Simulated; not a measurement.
Input file:

```
crystal:
  lattice:
    - [1.604761016, 0.9265092046, 3.4939788749]
    - [-1.604761016, 0.9265092046, 3.4939788749]
    - [0.0, -1.8530184092, 3.4939788749]
  atoms:
    - { symbol: Mg, position: [0.0, 0.0, 0.0] }
    - { symbol: O, position: [0.428786, 0.428786, 0.428786] }
    - { symbol: O, position: [0.571214, 0.571214, 0.571214] }
basis:
  ecutwfc: 520.0
kpoints:
  mp_grid: { grid: [12, 12, 12] }
hamiltonian:
  xc: pbesol
  pseudopotentials: { kind: paw, paw: { folder: soft_1 } }
scf:
  occupations: { method: gaussian, width: 0.02 }
output:
  forces: true
  stress: true
  eigenvalues: true
  write_density: true
  write_potential: true
  elf: true
  volumetric_format: npy
relax:
  adjacent_minimum: "off"
  f_tol: 0.005
  max_steps: 80
  cell: { stress_tol: 0.05 }
```

Run with:

```sh
dft run input.yaml --threads 2 --pin off --max-ram 4096MiB --backend cpu --events-out ev --progress --plain --runs-dir out
```

Below, planes, directions and counts refer to the conventional cell (a = 3.17 Å, b = 3.17 Å, c = 10.37 Å, α = 90.00°, β = 90.00°, γ = 120.00°).

The fields are those of the run's last geometry, not of the input's.

Space group R-3m; a structure from a database of computed crystals, not necessarily the ambient phase; PAW files of the earlier set (soft_1).

All numbers below come from DFT PBEsol, scalar-relativistic, plane waves, PAW.

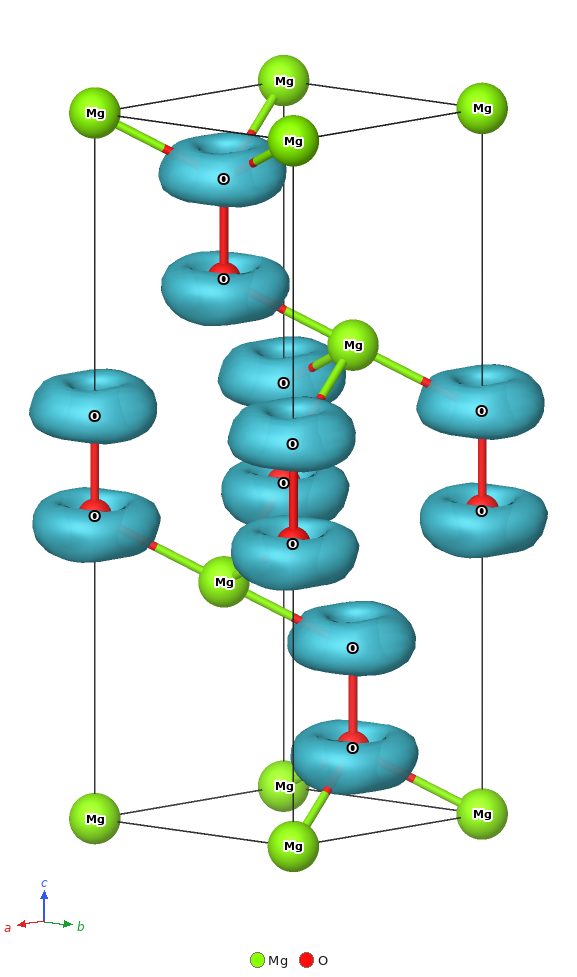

MgO$_{2}$. Isosurface of the electron localisation function at 0.8 (cyan), seen at an oblique angle. Core shells and regions of very low density are left out. Sticks mark near contacts.

Core electrons are frozen (PAW), and the valence fields are smoothed inside the atomic spheres.

Question: What do the ELF domains correspond to?

Answer: The ELF exceeds this value in six regions wrapped around O (the valence shell of each), counted in one cell of 9 atoms. Regions shared between cells count once. Along the contacts the grid gives the following. O–O (1.47 Å): the ELF peaks at about 0.70 between the atoms. Mg–O (2.08 Å): the ELF peaks at about 0.90 in the valence shell of O, 0.7 Å from its nucleus, and is about 0.40 at the midpoint; an ionic contact with no shared pair.
